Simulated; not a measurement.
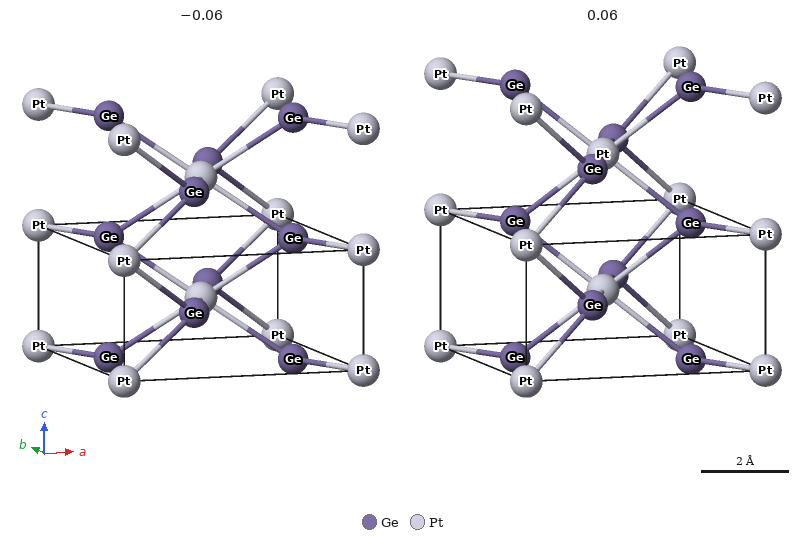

A crystal of Ge₂Pt (set up in Pnnm), under strain along c alone (the other axes held, atoms relaxed), with energies (extrapolated to zero smearing) counted from the relaxed crystal, which is the row at zero. The picture shows the first and the last member. Style: ball-and-stick. Shown: the cell of the calculation, repeated 1 × 1 × 2 with one cell outlined, slightly off an axis.

Computed with an electronic-structure code: DFT PBE, scalar-relativistic, plane waves, PAW. (plane-wave cutoff 420 eV; k-point mesh 6 × 6 × 12; occupations gaussian; smearing width 0.1 eV; no spin polarisation; atoms relaxed in a fixed cell; force threshold 0.008 eV/Å)

```csv
strain,energy (meV/atom),a (Å),b (Å),c (Å)
−0.06,29.37,5.825,6.273,2.818
−0.04,?,?,?,?
−0.02,2.69,5.825,6.273,2.938
0.0,0.00,5.825,6.273,2.998
0.02,2.13,5.825,6.273,3.058
0.04,7.84,5.825,6.273,3.118
0.06,16.72,5.825,6.273,3.178
```

Question: One row is withheld. What does the calculation give there?

Answer: A parabola through three neighbouring rows (−0.06, −0.02, 0.0) gives, with Lagrange weights, (0.3333)(29.37) + (1.0000)(2.69) + (−0.3333)(0.00) = 12.48 meV/atom. The calculation gives 11.77 meV/atom (a = 5.825 Å, b = 6.273 Å, c = 2.878 Å). The estimate is 0.71 meV/atom too high. From the first member to the last: Ge–Ge 2.487 → 2.602 Å, Ge–Pt 2.505 → 2.567 Å, Ge–Pt 2.558 → 2.582 Å.

The whole series:

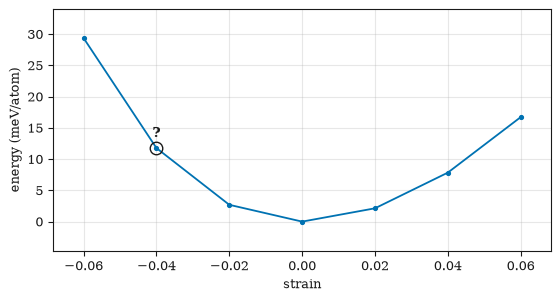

Wall-clock times with 6 atoms in the input, where recorded: PBE single point, 8.3 s on one thread of AMD EPYC 9R45 (Zen 5); PBE relaxation (6 runs), 62 s to 2.2 min each on one thread of AMD EPYC 7R43 (Zen 3). Launch command: `dft run input.yaml --threads 1 --pin off --max-ram 2560MiB --backend cpu --events-out ev --progress --plain --runs-dir out`. The times give a sense of scale, and aren't a controlled comparison. The hosts were shared, and the program was a development build.
